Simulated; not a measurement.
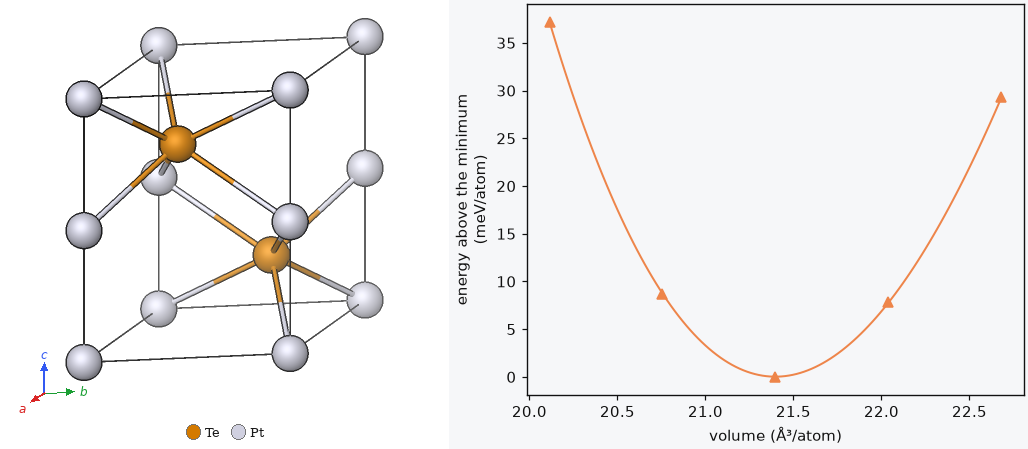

Plotted: energy above the minimum against volume for TePt, space group P6_3/mmc (No. 194). The conventional cell is drawn beside the plot.

Structure:
```
Te Pt
1.0
     4.22315    0.00000    0.00000
    -2.11157    3.65735    0.00000
     0.00000    0.00000    5.54165
Te Pt
2 2
Direct
  0.33333 0.66667 0.25000
  0.66667 0.33333 0.75000
  0.00000 0.00000 0.00000
  0.00000 0.00000 0.50000
```

Calculation: third-order Birch-Murnaghan fit to density functional energies at scaled volumes of the given relaxed cell, shape and atoms relaxed at each volume (as far as symmetry leaves them free); energies count from the fitted minimum; plane waves with PAW datasets, Γ-centred k mesh. Level: PBEsol, no spin polarisation.

```tsv
setting	value
wave cutoff	420 eV
k mesh	12×12×8
occupations	Gaussian
smearing width	0.1 eV
```

From this curve and the settings, what does the calculation give for the pressure at the same points?

The pressure falls from 9.88 GPa at volume 20.115 Å³/atom to −6.89 GPa at 22.682 Å³/atom, and changes sign near 21.40 Å³/atom.

```json
{"volume (Å³/atom)": "20.115", "pressure (GPa)": "9.88"}
{"volume (Å³/atom)": "20.756", "pressure (GPa)": "4.50"}
{"volume (Å³/atom)": "21.398", "pressure (GPa)": "0.00"}
{"volume (Å³/atom)": "22.040", "pressure (GPa)": "-3.74"}
{"volume (Å³/atom)": "22.682", "pressure (GPa)": "-6.89"}
```

Wall time of the runs with 4 atoms in the input, where recorded: PBEsol fixed-volume relaxation (4 runs), 39 to 66 s each; PBEsol cell relaxation, 82 s. They ran on one thread of Arm Neoverse V1. Launch command: `dft run input.yaml --threads 1 --pin off --max-ram 2560MiB --backend cpu --events-out ev --progress --plain --runs-dir out`. Each time covers all that its run computed. The hosts were shared, and the program was a development build.
